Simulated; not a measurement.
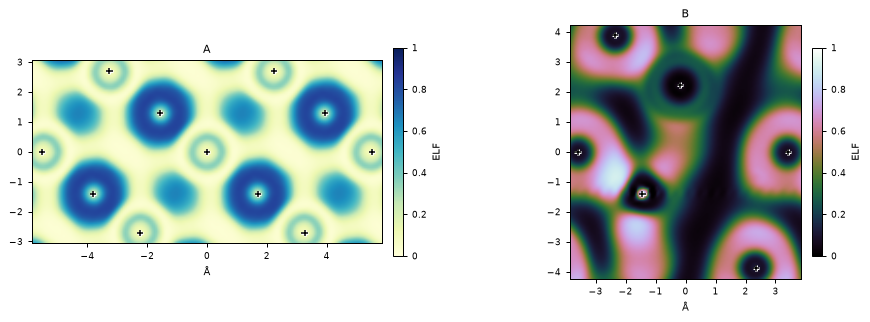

The electron localisation function of 2 systems, each on a plane through atoms (crosses mark nuclei in the plane).

Level of theory: DFT PBE, scalar-relativistic, plane waves, PAW.

System 1: MgO, the (110) plane of the calculation cell. Space group P6₃mc; a point of a scan over the structure, not its minimum; a structure from a database of computed crystals, not necessarily the ambient phase; not relaxed (largest force 0.4 eV/Å); PAW files of the earlier set (soft_1).

```
CELL_PARAMETERS angstrom
3.52132 0.00000 0.00000
1.76066 -3.04955 -4.23938
1.76066 3.04955 -4.23938
ATOMIC_POSITIONS crystal
Mg 0.87919 0.45414 0.78747
Mg 0.37919 0.95414 0.28747
Mg 0.12919 0.53747 0.20414
Mg 0.62919 0.03747 0.70414
O 0.61863 0.71470 0.04804
O 0.11863 0.21470 0.54804
O 0.36863 0.29804 0.96470
O 0.86863 0.79804 0.46470
```

System 2: AlGaAs2, the (110) plane of the conventional cell. Space group P1; a point of a scan over the structure, not its minimum; a structure from a database of computed crystals, not necessarily the ambient phase; not relaxed (largest force 1.0 eV/Å); PAW files of the earlier set (soft_1).

```xyz
8
Lattice="2.0287 -3.5137 0.0000 2.0287 1.1712 6.6234 -6.0860 -3.5137 0.0000" Properties=species:S:1:pos:R:3 pbc="T T T"
Al   -2.0395   -3.2297    0.1800
Al    2.0395    0.8872    6.4327
Ga   -3.8438   -5.1449    2.9813
Ga   -0.2135   -4.2251    3.6486
As   -2.1449   -3.0486    2.6677
As    0.1163   -0.4651    2.2853
As    2.1212   -1.4249    5.4953
As   -0.0926   -4.4314    6.1145
```

Question: Which map belongs to which system?

Answer: Panel A is system 1, MgO: the plane holds Mg and O. Mg–O (2.03 Å): the ELF peaks at about 0.85 in the valence shell of O, 0.6 Å from its nucleus, and is about 0.35 at the midpoint (a closed-shell, largely ionic contact). Panel B is system 2, AlGaAs2: the plane holds Al, Ga and As.

Of two timed runs behind this (PBE single point; inputs of 8 atoms), the shorter took 52 s of wall time and the longer 2 min, on 2 threads of Arm Neoverse N1. Launch command: `dft run input.yaml --threads 2 --pin off --max-ram 4096MiB --backend cpu --events-out ev --progress --plain --runs-dir out`. The hosts were shared, so the times are rough. The program was a development build.
